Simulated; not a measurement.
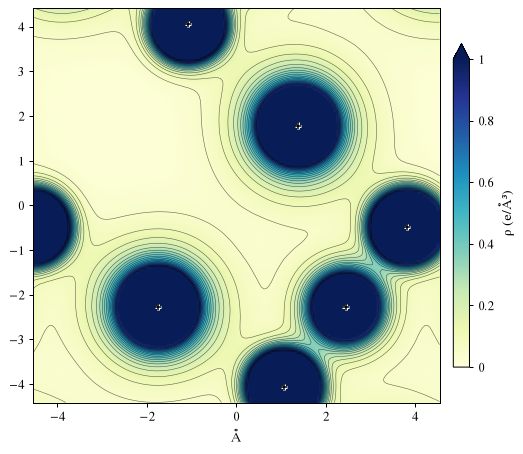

The valence electron density on a plane through atoms (crosses mark nuclei in the plane).

Level of theory: DFT PBE, scalar-relativistic, plane waves, PAW.

Candidates:
A. Sn8IrS18 (cell with a defect), a = 9.37 Å, b = 9.37 Å, c = 9.37 Å, α = 72.73°, β = 72.73°, γ = 72.73°. Spin-polarised.
B. SnS2, a = 9.37 Å, b = 9.37 Å, c = 9.37 Å, α = 72.73°, β = 72.73°, γ = 72.73°. Space group P-3m1; a structure from a database of computed crystals, not necessarily the ambient phase.
C. Ca4Bi2O, a = 7.25 Å, b = 7.25 Å, c = 4.24 Å, α = 90.00°, β = 90.00°, γ = 90.00°. Space group P4/mmm; started from the K2PdBr4_123 prototype, which need not be the ambient phase.

**Which system is this?**

Candidate C: Ca4Bi2O on the (111) plane of the conventional cell, which holds Ca, Bi and O. Ca–O (2.26 Å): the density is about 0.36 e/Å³ at the midpoint. Ca–Bi (3.34 Å): ρ is about 0.15 e/Å³ halfway, with its minimum of 0.12 e/Å³ about 1.4 Å from Ca.

Cost: 3 timed runs behind this (inputs of 7 to 27 atoms) took 3.7 s to 4.8 min of wall time each, on 1 to 4 threads of Intel Xeon 6975P-C (Granite Rapids) or virtual AMD Turin (Zen 5). The hosts were shared, and the program was a development build.
